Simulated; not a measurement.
**WS$_{2}$: single-point calculation**

The run: single-point calculation of WS$_{2}$ (R3m, 48 atoms in the cell). Method and program: DFT PBE, scalar-relativistic, plane waves, PAW, no spin polarisation.

The structure derives from a Materials Project entry. It belongs to a series of runs on one base structure; here: the perfect crystal in a cell of 48 atoms.

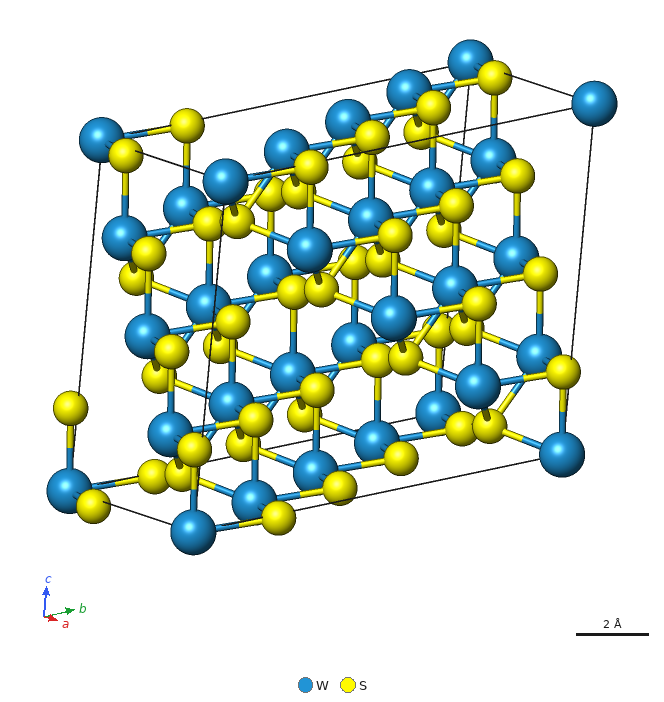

Fig. 1: The structure (ball-and-stick view of the cell of the calculation, seen slightly off an axis). An atom can appear more than once, as a periodic image.

Results in brief:

```tsv
quantity	value
outcome	converged
space group (tolerance 0.01 Å)	R3m (160)
electrons treated	416
free energy	−195064.1126 eV
Fermi energy	8.938 eV
gap on the k-point mesh	2.56 eV
pressure	−0.38 GPa
largest force (length of the vector)	0.076 eV/Å
hardware	4 threads of Intel Xeon (Granite Rapids), 32 GiB of memory available, shared host
wall time	5.3 s (CPU time 18 s)
peak memory	1.2 GiB
```

Remarks:

The k-point mesh is coarse (a preliminary or cheap run), so energies and forces are approximate. The mesh needn't hold the band edges, so the true gap of this method can differ. Spin–orbit coupling is left out, which matters for W.

Input:
```yaml
crystal:
  lattice:
    - [0.0, 7.3617871071, -7.4744493696]
    - [6.375494652, -3.6808935536, -7.4744493696]
    - [-6.375494652, -3.6808935536, -7.4744493696]
  atoms:
    - { symbol: W, position: [0.9993225509, 0.2493225509, 0.7493225509] }
    - { symbol: W, position: [0.2493225509, 0.9993225509, 0.7493225509] }
    - { symbol: W, position: [0.4993225509, 0.7493225509, 0.7493225509] }
    - { symbol: W, position: [0.9993225509, 0.4993225509, 0.4993225509] }
    - { symbol: W, position: [0.7493225509, 0.4993225509, 0.7493225509] }
    - { symbol: W, position: [0.2493225509, 0.2493225509, 0.4993225509] }
    - { symbol: W, position: [0.4993225509, 0.9993225509, 0.4993225509] }
    - { symbol: W, position: [0.9993225509, 0.7493225509, 0.2493225509] }
    - { symbol: W, position: [0.7493225509, 0.7493225509, 0.4993225509] }
    - { symbol: W, position: [0.2493225509, 0.4993225509, 0.2493225509] }
    - { symbol: W, position: [0.4993225509, 0.2493225509, 0.2493225509] }
    - { symbol: W, position: [0.9993225509, 0.9993225509, 0.9993225509] }
    - { symbol: W, position: [0.7493225509, 0.9993225509, 0.2493225509] }
    - { symbol: W, position: [0.2493225509, 0.7493225509, 0.9993225509] }
    - { symbol: W, position: [0.4993225509, 0.4993225509, 0.9993225509] }
    - { symbol: W, position: [0.7493225509, 0.2493225509, 0.9993225509] }
    - { symbol: S, position: [0.5959257297, 0.8459257297, 0.3459257297] }
    - { symbol: S, position: [0.8459257297, 0.5959257297, 0.3459257297] }
    - { symbol: S, position: [0.0959257297, 0.3459257297, 0.3459257297] }
    - { symbol: S, position: [0.5959257297, 0.0959257297, 0.0959257297] }
    - { symbol: S, position: [0.3459257297, 0.0959257297, 0.3459257297] }
    - { symbol: S, position: [0.8459257297, 0.8459257297, 0.0959257297] }
    - { symbol: S, position: [0.0959257297, 0.5959257297, 0.0959257297] }
    - { symbol: S, position: [0.5959257297, 0.3459257297, 0.8459257297] }
    - { symbol: S, position: [0.3459257297, 0.3459257297, 0.0959257297] }
    - { symbol: S, position: [0.8459257297, 0.0959257297, 0.8459257297] }
    - { symbol: S, position: [0.0959257297, 0.8459257297, 0.8459257297] }
    - { symbol: S, position: [0.5959257297, 0.5959257297, 0.5959257297] }
    - { symbol: S, position: [0.3459257297, 0.5959257297, 0.8459257297] }
    - { symbol: S, position: [0.8459257297, 0.3459257297, 0.5959257297] }
    - { symbol: S, position: [0.0959257297, 0.0959257297, 0.5959257297] }
    - { symbol: S, position: [0.3459257297, 0.8459257297, 0.5959257297] }
    - { symbol: S, position: [0.7360517194, 0.9860517194, 0.4860517194] }
    - { symbol: S, position: [0.9860517194, 0.7360517194, 0.4860517194] }
    - { symbol: S, position: [0.2360517194, 0.4860517194, 0.4860517194] }
    - { symbol: S, position: [0.7360517194, 0.2360517194, 0.2360517194] }
    - { symbol: S, position: [0.4860517194, 0.2360517194, 0.4860517194] }
    - { symbol: S, position: [0.9860517194, 0.9860517194, 0.2360517194] }
    - { symbol: S, position: [0.2360517194, 0.7360517194, 0.2360517194] }
    - { symbol: S, position: [0.7360517194, 0.4860517194, 0.9860517194] }
    - { symbol: S, position: [0.4860517194, 0.4860517194, 0.2360517194] }
    - { symbol: S, position: [0.9860517194, 0.2360517194, 0.9860517194] }
    - { symbol: S, position: [0.2360517194, 0.9860517194, 0.9860517194] }
    - { symbol: S, position: [0.7360517194, 0.7360517194, 0.7360517194] }
    - { symbol: S, position: [0.4860517194, 0.7360517194, 0.9860517194] }
    - { symbol: S, position: [0.9860517194, 0.4860517194, 0.7360517194] }
    - { symbol: S, position: [0.2360517194, 0.2360517194, 0.7360517194] }
    - { symbol: S, position: [0.4860517194, 0.9860517194, 0.7360517194] }
basis:
  ecutwfc: 420
  xc_grid: 2
kpoints:
  mp_grid: { grid: [1, 1, 1], shift: [0.0, 0.0, 0.0] }
hamiltonian:
  xc: pbe
scf:
  occupations: { method: gaussian, width: 0.01 }
output:
  forces: true
  stress: true
  eigenvalues: true
```

Launch command:
```bash
dft run input.yaml --threads 4 --pin off --max-ram 10240MiB --backend cpu --events-out ev --progress --plain --runs-dir out
```

Log:
```
Engine: dft, x86_64-unknown-linux-gnu
Pseudopotentials: kind: paw
Pseudopotential: W, paw, valence charge 14, recommended cutoff 420 eV (normal), W.paw
Pseudopotential: S, paw, valence charge 6, recommended cutoff 420 eV (normal), S.paw
Functional definition: PBE
  parameter kappa = 0.804
  parameter beta = 0.06672455060314922
  exchange = pbe_x(kappa = kappa, mu = beta*pi^2/3)
  correlation = pbe_c(beta = beta)
Crystal: 48 atoms, lattice volume = 1052.441 Å³
Basis set: ecut = 420 eV, 20557 PW (Γ), exchange–correlation on 144×144×144 points (8 copies of the dense FFT grid, shifted against one another)
Bands: 256, of which v1, the nominal top of the filled ones, is band 208 counted from 1 (207 counted from 0)
Symmetry: 96 space group operations
Space group: R3m (ITA 160), of the structure as read, at distance tolerance 1.0e-4 Å
k-points: 1
Non-local potential: W, projectors of the file, l = 0: 3, l = 1: 2, l = 2: 2, l = 3: 1
Non-local potential: S, projectors of the file, l = 0: 2, l = 1: 2, l = 2: 2
PAW form: soft (Blöchl's): semilocal exchange-correlation on the pseudo side does not see the compensation charge
PAW one-centre angular grid: W, 590 points (default); XC on 64 Gauss nodes
PAW one-centre angular grid: S, 110 points (default); XC on 64 Gauss nodes
Initial density: superposition of atomic densities (neutral atoms: chi_scale 0, normalization atom), corrected by the library's trained network
Initial wavefunctions: pseudopotential atomic-orbital guess
Functional: x = pbe(κ = 0.804, μ = 0.2195149727645171), c = pbe(β = 0.06672455060314922)
SCF iter   1: F=—  HF=-195064.093736 eV  |F-HF|=—  |Δ(HF+E_count)|=         —  Δρ=5.53e-3  dr2=4.86e-1  ethr=1.77e-3  ⟨swp⟩=8.0  Hψ=1088  notcnv=0  defer=8
preconditioner: auto → Resta (q_TF=auto, 2.337 Å⁻¹)  ε∞=6.5  [insulator: Δε(μ)=2.529 eV  Ē_g=8.260 eV  σ=0.010 eV  W_gap=1.00  n_scr=214 (ndim 8)  ℏωp=19.4 eV  f_vac=0.192  D(μ)=0.00/eV (n_scr^D=0)  ε∞_Penn≈6.5]
SCF iter   2: F=—  HF=-195064.075373 eV  |F-HF|=—  |Δ(HF+E_count)|=   1.84e-2  Δρ=2.77e-3  dr2=4.22e-2  ethr=1.17e-4  ⟨swp⟩=2.0  Hψ=400  notcnv=0  defer=30
SCF iter   3: F=—  HF=-195064.097893 eV  |F-HF|=—  |Δ(HF+E_count)|=   2.25e-2  Δρ=1.39e-3  dr2=1.31e-2  ethr=1.02e-5  ⟨swp⟩=2.0  Hψ=365  notcnv=0  defer=15
automatic band count: iteration 3 solves 241 bands in place of 256: the levels show a gap, and the empty bands left out lie too high to hold charge; the band table lists the bands solved (type scf.n_extra_bands for more)
SCF iter   4: F=—  HF=-195064.107910 eV  |F-HF|=—  |Δ(HF+E_count)|=   1.00e-2  Δρ=1.57e-4  dr2=4.36e-4  ethr=3.14e-6  ⟨swp⟩=2.0  Hψ=356  notcnv=0  defer=15
SCF iter   5: F=—  HF=-195064.107968 eV  |F-HF|=—  |Δ(HF+E_count)|=   5.84e-5  Δρ=4.99e-5  dr2=8.89e-5  ethr=1.05e-7  ⟨swp⟩=2.0  Hψ=370  notcnv=0  defer=15
SCF iter   6: F=—  HF=-195064.112605 eV  |F-HF|=—  |Δ(HF+E_count)|=   4.64e-3  Δρ=2.24e-5  dr2=1.33e-5  ethr=2.14e-8  ⟨swp⟩=2.0  Hψ=338  notcnv=0  defer=15
SCF iter   7: F=—  HF=-195064.112610 eV  |F-HF|=—  |Δ(HF+E_count)|=   5.68e-6  Δρ=7.90e-6  dr2=1.38e-6  ethr=3.20e-9  ⟨swp⟩=2.0  Hψ=363  notcnv=0  defer=15
SCF iter   8: F=-195064.112611 eV  HF=-195064.112611 eV  |F-HF|=2.05e-7  |Δ(HF+E_count)|=   4.76e-7  Δρ=2.25e-6  dr2=6.56e-8  ethr=2.40e-11  ⟨swp⟩=10.0  Hψ=1105  notcnv=0
SCF 1 converged in 8 iterations: F = -195064.112611 eV  dr2 = 6.56e-8
  greatest PAW one-centre occupation: 1.000 electrons in one spin orbital (limit 2), on the W atom at site 15 (counted from 0), in its partial waves of l = 0
```

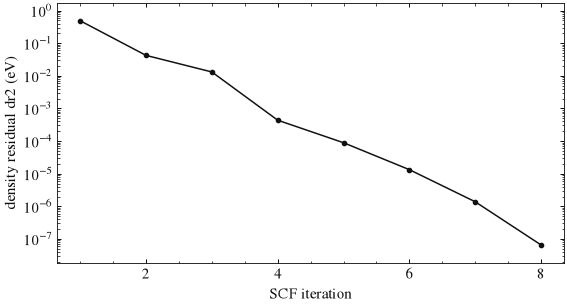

Fig. 2: Convergence of the self-consistent field: density residual dr2 against the SCF iteration. The residual falls at every step.

```
SCF converged after 8 iterations
Free energy (F): -195064.112611 eV
Harris-Foulkes:  -195064.112611 eV  (|F-HF|=2.05e-7)
Internal energy: -195064.112611 eV  (E = F + TS)
E sigma→0 (E₀):  -195064.112611 eV
Fermi energy:    8.938414 eV
--- Per-component energies (eV) ---
  E_band       = -4298.021122
  E_kinetic    = 10636.468703
  E_local      = -43868.267282  (includes V_loc(G=0)·N_el)
  E_nonlocal   = 916.370259
  E_hartree    = 18402.904072
  E_xc         = -7385.519956
  E_vxc        = -6628.232301  (∫ρ·V_xc dr)
  E_paw        = -156208.740214  (= ΣΔE_a)
  E_vpaw       = -2160.172487  (= ΣTr[D̂ρ^β])
  E_aug_tail   = -0.000948  (compensation charges beyond the density's cutoff)
  E_ewald      = -17557.327247
  E_smearing   = -0.000000  (= −TS)
  E_closure    = 0.000000  (closes the sum)
  Σ components = -195064.112611   (vs F -195064.112611, Δ=0.00e0)
--- Forces (eV/Å), atoms counted from 1 ---
  atom   1  W     -0.00000000    -0.00000000    -0.01304403
  atom   2  W     -0.00000000    -0.00000000    -0.01304403
  atom   3  W     -0.00000000    -0.00000000    -0.01304403
  atom   4  W     -0.00000000    -0.00000000    -0.01304403
  atom   5  W     -0.00000000    -0.00000000    -0.01304403
  atom   6  W     -0.00000000    -0.00000000    -0.01304403
  atom   7  W     -0.00000000    -0.00000000    -0.01304403
  atom   8  W     -0.00000000    -0.00000000    -0.01304403
  atom   9  W     -0.00000000    -0.00000000    -0.01304403
  atom  10  W     -0.00000000    -0.00000000    -0.01304403
  atom  11  W     -0.00000000    -0.00000000    -0.01304403
  atom  12  W     -0.00000000    -0.00000000    -0.01304403
  atom  13  W     -0.00000000    -0.00000000    -0.01304403
  atom  14  W     -0.00000000    -0.00000000    -0.01304403
  atom  15  W     -0.00000000    -0.00000000    -0.01304403
  atom  16  W     -0.00000000    -0.00000000    -0.01304403
  atom  17  S     -0.00000000    -0.00000000    -0.06256308
  atom  18  S     -0.00000000    -0.00000000    -0.06256308
  atom  19  S     -0.00000000    -0.00000000    -0.06256308
  atom  20  S     -0.00000000    -0.00000000    -0.06256308
  atom  21  S     -0.00000000    -0.00000000    -0.06256308
  atom  22  S     -0.00000000    -0.00000000    -0.06256308
  atom  23  S     -0.00000000    -0.00000000    -0.06256308
  atom  24  S     -0.00000000    -0.00000000    -0.06256308
  atom  25  S     -0.00000000    -0.00000000    -0.06256308
  atom  26  S     -0.00000000    -0.00000000    -0.06256308
  atom  27  S     -0.00000000    -0.00000000    -0.06256308
  atom  28  S     -0.00000000    -0.00000000    -0.06256308
  atom  29  S     -0.00000000    -0.00000000    -0.06256308
  atom  30  S     -0.00000000    -0.00000000    -0.06256308
  atom  31  S     -0.00000000    -0.00000000    -0.06256308
  atom  32  S     -0.00000000    -0.00000000    -0.06256308
  atom  33  S      0.00000000     0.00000000     0.07562027
  atom  34  S      0.00000000     0.00000000     0.07562027
  atom  35  S      0.00000000     0.00000000     0.07562027
  atom  36  S      0.00000000     0.00000000     0.07562027
  atom  37  S      0.00000000     0.00000000     0.07562027
  atom  38  S      0.00000000     0.00000000     0.07562027
  atom  39  S      0.00000000     0.00000000     0.07562027
  atom  40  S      0.00000000     0.00000000     0.07562027
  atom  41  S      0.00000000     0.00000000     0.07562027
  atom  42  S      0.00000000     0.00000000     0.07562027
  atom  43  S      0.00000000     0.00000000     0.07562027
  atom  44  S      0.00000000     0.00000000     0.07562027
  atom  45  S      0.00000000     0.00000000     0.07562027
  atom  46  S      0.00000000     0.00000000     0.07562027
  atom  47  S      0.00000000     0.00000000     0.07562027
  atom  48  S      0.00000000     0.00000000     0.07562027
  max |Σ_I F_I| component: 2.11e-4 eV/Å
--- Stress (GPa, compression-positive) ---
       -0.217686      -0.000000      -0.000000
       -0.000000      -0.217686      -0.000000
       -0.000000      -0.000000      -0.701342
  P = ⅓ Tr σ = -0.3789 GPa (-3.789 kbar)
--- Band table (eV) ---
  k-point 0: bands = ["-66.0686", "-66.0604", "-66.0604", "-66.0604", "-66.0604", "-66.0604", "-66.0604", "-66.0523", "-66.0523", "-66.0523", "-66.0523", "-66.0523", "-66.0523", "-66.0523", "-66.0523", "-66.0523", "-30.5154", "-30.5154", "-30.5154", "-30.4556", "-30.4556", "-30.4556", "-30.4556", "-30.4556", "-30.4556", "-30.3550", "-30.3550", "-30.3550", "-30.3550", "-30.3550", "-30.3550", "-30.3448", "-30.3290", "-30.3290", "-30.3290", "-30.3290", "-30.3290", "-30.3290", "-30.3148", "-30.3148",
      "-30.3148", "-30.3148", "-30.3148", "-30.3148", "-30.2846", "-30.2846", "-30.2846", "-30.2846", "-30.2846", "-30.2846", "-30.2845", "-30.2845", "-30.2845", "-30.2671", "-30.2671", "-30.2671", "-30.2287", "-30.2287", "-30.2287", "-30.2287", "-30.2287", "-30.2287", "-30.1900", "-30.1900", "-6.8459", "-5.9216", "-5.9216", "-5.9216", "-5.9216", "-5.9216", "-5.9216", "-5.2037", "-4.8906", "-4.8906", "-4.8906", "-4.8906", "-4.8906", "-4.8906", "-4.7783", "-4.7783",
      "-4.7783", "-4.7783", "-4.7783", "-4.7783", "-4.7412", "-4.7412", "-4.7412", "-4.4840", "-4.4840", "-4.4840", "-4.4526", "-4.4526", "-4.4526", "-4.4526", "-4.4526", "-4.4526", "1.4486", "1.4486", "1.4486", "1.5044", "2.2118", "2.2118", "2.2118", "2.2118", "2.2118", "2.2118", "2.4719", "2.4719", "2.4719", "2.4719", "2.4719", "2.4719", "2.6682", "2.6682", "2.6682", "2.6682", "2.6682", "2.6682", "2.7681", "2.7681",
      "2.7681", "3.4199", "3.4199", "3.4199", "3.4199", "3.4199", "3.4199", "3.5178", "3.5178", "3.5178", "3.7401", "3.7401", "3.7401", "3.7401", "3.7401", "3.7401", "4.0321", "4.0321", "4.0321", "4.0321", "4.0321", "4.0321", "4.4028", "4.4028", "4.4028", "4.4028", "4.4028", "4.4028", "4.4977", "4.4977", "4.4977", "4.5957", "4.5957", "4.5957", "4.5957", "4.5957", "4.5957", "5.0543", "5.0543", "5.2159",
      "5.2159", "5.2159", "5.2159", "5.2159", "5.2159", "5.7177", "5.7177", "5.7177", "5.8853", "5.8853", "5.8853", "5.8853", "5.8853", "5.8853", "5.9909", "5.9909", "5.9909", "5.9909", "5.9909", "5.9909", "6.0622", "6.1888", "6.1888", "6.1888", "6.1888", "6.1888", "6.1888", "6.2709", "6.2709", "6.6079", "6.6079", "6.6079", "6.9930", "6.9930", "6.9930", "7.0529", "7.0529", "7.0529", "7.0529", "7.0529",
      "7.0529", "7.3036", "7.3036", "7.3036", "7.3036", "7.3036", "7.3036", "7.6585", "10.2184", "10.2184", "10.2184", "10.2184", "10.2184", "10.2184", "10.2887", "10.2887", "10.2887", "10.2887", "10.2887", "10.2887", "10.4304", "10.4304", "10.4304", "10.4304", "10.4304", "10.4304", "10.7279", "10.7279", "10.7279", "10.7571", "10.7571", "10.9128", "10.9128", "11.0095", "11.0095", "11.0095", "11.0095", "11.0095", "11.0095", "11.1360",
      "11.1360"]
```
